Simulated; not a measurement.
```
Ir O
1.0
     4.47158    0.00000    0.00000
     0.00000    4.47158    0.00000
     0.00000    0.00000    3.15357
Ir O
2 4
Direct
  0.00000 0.00000 0.00000
  0.50000 0.50000 0.50000
  0.30138 0.30138 0.00000
  0.19862 0.80138 0.50000
  0.69862 0.69862 0.00000
  0.80138 0.19862 0.50000
```

Space group P4₂/mnm; changed on purpose from its base cell (shift of O3 along [1 1 0], its symmetry partners moved alike: -0.047 A in the relaxed cell; c/a of the conventional cell at fixed volume 0.7052); not relaxed (largest force 1.6 eV/Å); computed without spin polarisation; PAW files of the earlier set (soft_1).

Theory: DFT PBEsol, scalar-relativistic, plane waves, PAW.

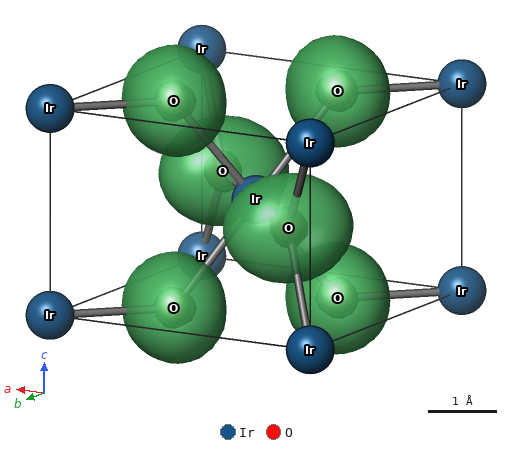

IrO2. Isosurface of the electron localisation function at 0.6 (green), seen at an oblique angle. Only the valence region is drawn (cores and ρ < 0.01 e/Å³ removed). Sticks mark near contacts.

Core electrons are frozen (PAW), and the valence fields are smoothed inside the atomic spheres.

**What do the ELF domains correspond to?**

The surface consists of four regions wrapped around O (the valence shell of each), counted in one cell of 6 atoms. Regions shared between cells count once.

Values along the shortest contacts:
Ir–O (1.91 Å): the ELF peaks at about 0.80 in the valence shell of O, 0.6 Å from its nucleus, and is about 0.20 at the midpoint; no localised pair shows between them. Ir–O (2.02 Å): the ELF peaks at about 0.80 in the valence shell of O, 0.6 Å from its nucleus, and is about 0.20 at the midpoint (no localised pair shows between them).

Run time: the PBEsol single point behind this (6 atoms in its input) took 5.3 s on 4 threads of AMD EPYC 7R43 (Zen 3), with a peak memory of 0.64 GiB. The command was `dft run input.yaml --threads 4 --pin off --max-ram 8192MiB --backend cpu --events-out ev --progress --plain --runs-dir out`. The host was shared, so the time is rough. The program was a development build.
